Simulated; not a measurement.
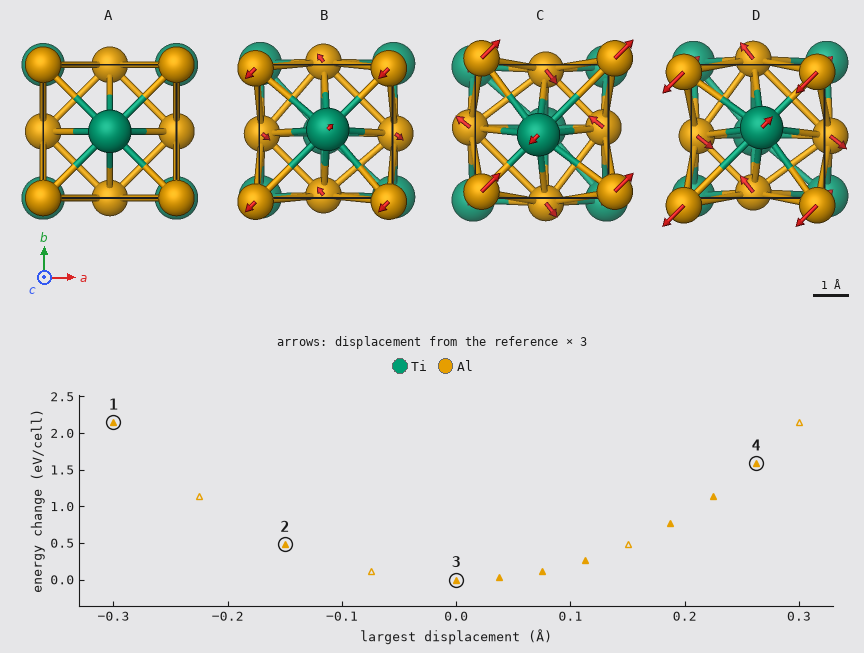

Energy scan for a crystal of Ti3Al5 (P4/mmm), in which a normal mode at the zone centre (one arbitrary combination within a set of 2 degenerate modes) is frozen in with the cell fixed, the amplitude being the largest displacement of an atom. The frames are shuffled; the numbered points of the plot belong to them. Hollow markers are points alike by symmetry, not computed again. The picture is a ball-and-stick view of the cell of the calculation, seen along the c axis. Red arrows: displacements from the reference.

All numbers below come from DFT r2SCAN, scalar-relativistic, plane waves, PAW. Set-up: plane-wave cutoff 500 eV; k-point mesh 10 × 10 × 6; occupations gaussian; smearing width 0.15 eV; no spin polarisation. Energies (free energies at the smearing named) are counted from the relaxed crystal.

Match the frames to the points.

Point 1 is frame D (the amplitude −0.30 Å, 2.15 eV/cell); 2 is frame B (the amplitude −0.15 Å, 0.48 eV/cell); 3 is frame A (the amplitude 0.00 Å, 0.00 eV/cell); 4 is frame C (the amplitude 0.2625 Å, 1.59 eV/cell). The harmonic wavenumber of the mode is 321 cm⁻¹, a stable vibration. The lowest computed point lies at the amplitude 0.00 Å (0.00 eV/cell). The well is symmetric. At the highest point the shortest interatomic distance is 2.30 Å, against 2.76 Å in the reference.

Wall times, where recorded: r2SCAN single point (9 runs, 8 atoms), 23 to 30 s each; r2SCAN phonon run, 3.7 min. They ran on 2 threads of AMD EPYC 7R43 (Zen 3) or Intel Xeon 6975P-C (Granite Rapids). Launch command: `dft run input.yaml --threads 2 --pin off --max-ram 5120MiB --backend cpu --events-out ev --progress --plain --runs-dir out`. This isn't a like-for-like benchmark. The hosts were shared, and the program was a development build.
